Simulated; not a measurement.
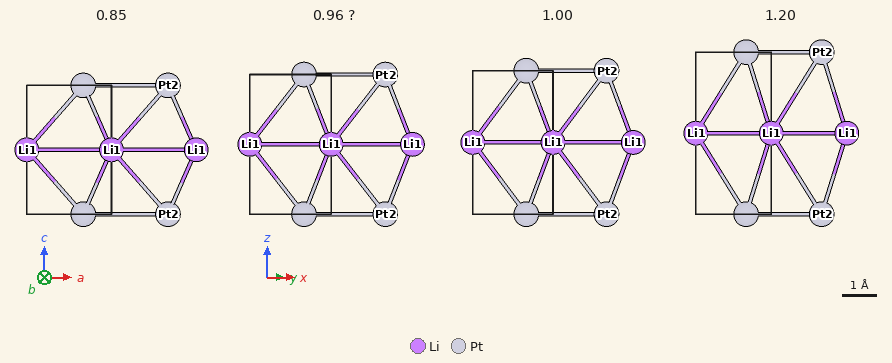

A crystal of LiPt (P-6m2): the ratio of the cell's length along z to its lengths across, counted as 1 for the reference, is changed at fixed volume (a c/a path), with the atoms kept at their fractional coordinates. x, y and z are the Cartesian axes of the input. A ball-and-stick model of the cell of the calculation, repeated 2 × 2 × 1 with one cell outlined, seen along the b axis.

All numbers below come from an electronic-structure code, DFT LDA, scalar-relativistic, plane waves, PAW. Set-up: plane-wave cutoff 420 eV; k-point mesh 24 × 24 × 12; occupations gaussian; smearing width 0.15 eV; no spin polarisation. Energies (free energies at the smearing named) are counted from the cell as listed in its source, which wasn't relaxed.

```tsv
axial ratio over its reference value	E − E(ref) (meV/atom)
0.85	128.0
0.92	38.8
0.96	?
1.00	0.0
1.10	50.9
1.20	207.1
```

### One row is withheld. What is its energy?

A straight line between the two neighbours gives 19.4 meV/atom. A cubic through the four nearest rows (0.85, 0.92, 1.00, 1.10) gives, with Lagrange weights, (−0.0853)(128.0) + (0.6111)(38.8) + (0.5133)(0.0) + (−0.0391)(50.9) = 10.8 meV/atom. The calculation gives 10.6 meV/atom, so the cubic is 0.2 meV/atom too high and the straight line 8.8 meV/atom too high, as the curve bends upwards here.

The whole profile:

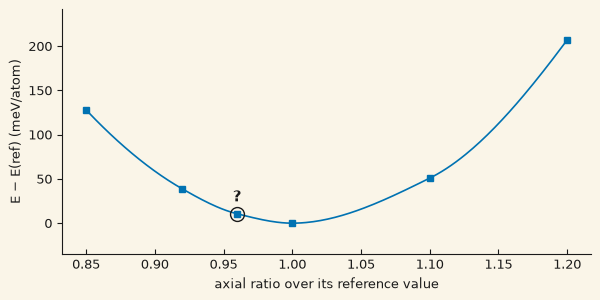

Run times: 6 of the runs behind this (LDA single point; inputs of 2 atoms) needed 12 to 16 s of wall time each (median 15 s), on one thread (processor not recorded). The program was a development build.
